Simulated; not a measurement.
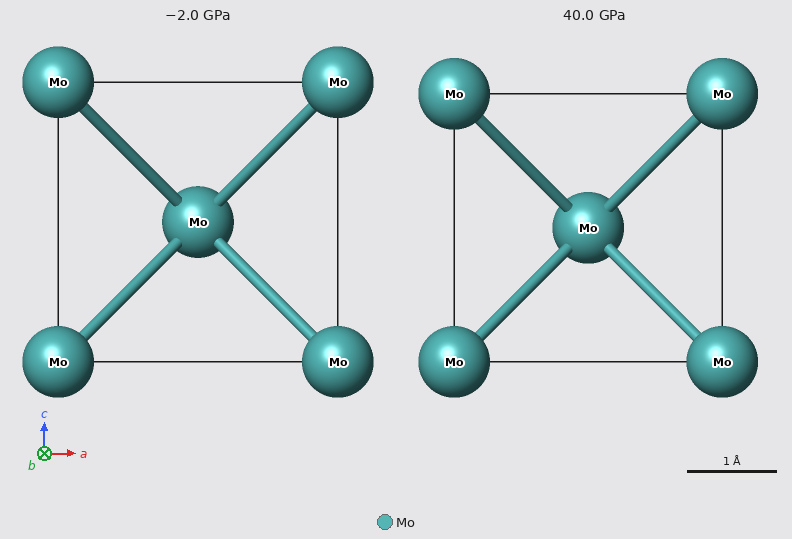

Solid Mo (set up in Im-3m), relaxed (cell and atoms) at several target pressures. The picture shows the first and the last member. Style: ball-and-stick. Shown: the conventional cell (2 times the calculation's cell), along the b axis. Lengths and directions refer to the drawn axes.

Computed with an electronic-structure code: DFT PBE, scalar-relativistic, plane waves, PAW. Set-up: plane-wave cutoff 420 eV; k-point mesh 18 × 18 × 18; occupations gaussian; smearing width 0.1 eV; no spin polarisation; cell and atoms relaxed; force threshold 0.008 eV/Å.

| pressure (GPa) | volume (Å³/atom) | a (Å) |
| --- | --- | --- |
| −2.0 | 15.908 | 3.169 |
| 0.0 | 15.786 | 3.161 |
| 2.0 | 15.665 | 3.152 |
| 5.0 | 15.492 | 3.141 |
| 10.0 | 15.231 | 3.123 |
| 20.0 | ? | ? |
| 40.0 | 14.013 | 3.038 |

> Fill in the missing row.

Murnaghan's form V = V₀(1 + B′P/B₀)^(−1/B′), with V₀ = 15.786 Å³ from the row at zero pressure, fits the other rows with B₀ = 258 GPa and B′ = 4.23 (largest miss 0.003 Å³). At 20.0 GPa it gives 15.786 × (1 + 4.23 × 20.0/258)^(−1/4.23) = 14.762 Å³ per atom. The calculation gives 14.767 Å³/atom (a = 3.091 Å). The estimate is 0.005 Å³/atom too low. From the first member to the last: Mo–Mo 3.169 → 3.038 Å, Mo–Mo 2.744 → 2.631 Å.

The whole series:

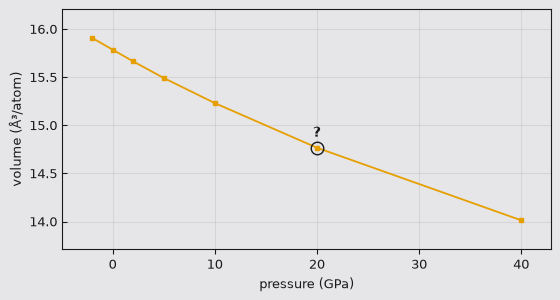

Whether another phase lies lower wasn't checked.

Cost: 7 of the runs behind this needed 4.5 to 10 s of wall time each (median 7.7 s), on one thread of Arm Neoverse V2 or Intel Xeon 6975P-C (Granite Rapids). Among them: PBE cell relaxation, 4.7 s. Launch command: `dft run input.yaml --threads 1 --pin off --max-ram 2560MiB --backend cpu --events-out ev --progress --plain --runs-dir out`. The hosts were shared with other jobs. The program was a development build.
